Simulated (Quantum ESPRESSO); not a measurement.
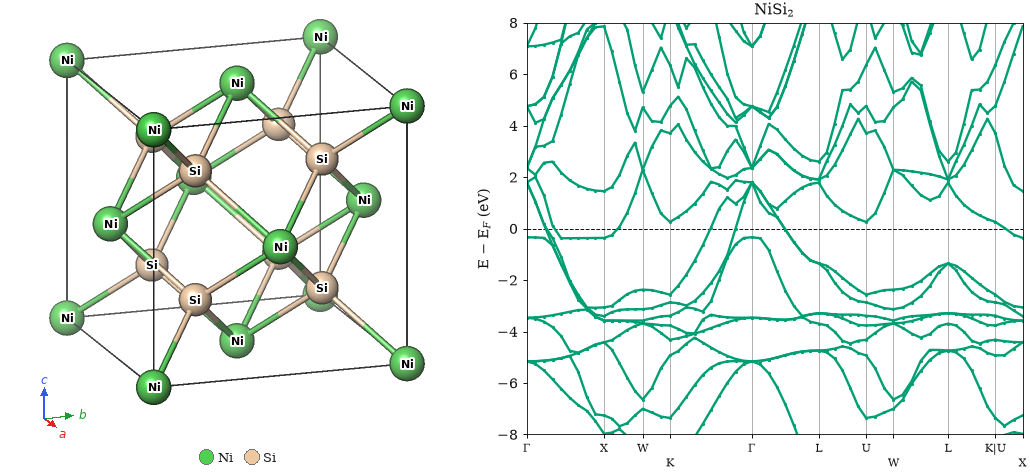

Band structure, beside the structure. Energies are counted from the Fermi level. The path has few k points, so lines between them are rough.

System: fluorite-type NiSi₂, space group Fm-3m (No. 225), 3 atoms in the primitive cell; cubic a = 5.406 Å.

Method: LDA, GBRV 1.5 LDA, collinear spin, ferromagnetic start that ends with little or no moment, no spin-orbit coupling, 7×7×7 k mesh, 612 eV cutoff, Fermi-Dirac smearing of 0.05 eV (Quantum ESPRESSO).

### Is there a gap at the Fermi level?

A metal: bands cross the Fermi level along this path.

### Which levels at Γ lie nearest to the Fermi level?

At Γ the nearest levels lie 0.34 eV below and 1.80 eV above the Fermi level.

The k mesh is coarse. The cell is at −5 GPa in this functional. Bands are joined in order of energy, so crossings between the computed points show as kinks or gaps.

Run time: the Quantum ESPRESSO run behind this (3 atoms in its input) needed 4.7 min of wall time on one thread of Intel Xeon 6975P-C (Granite Rapids). The host was shared with other jobs. The version of Quantum ESPRESSO was 7.5.
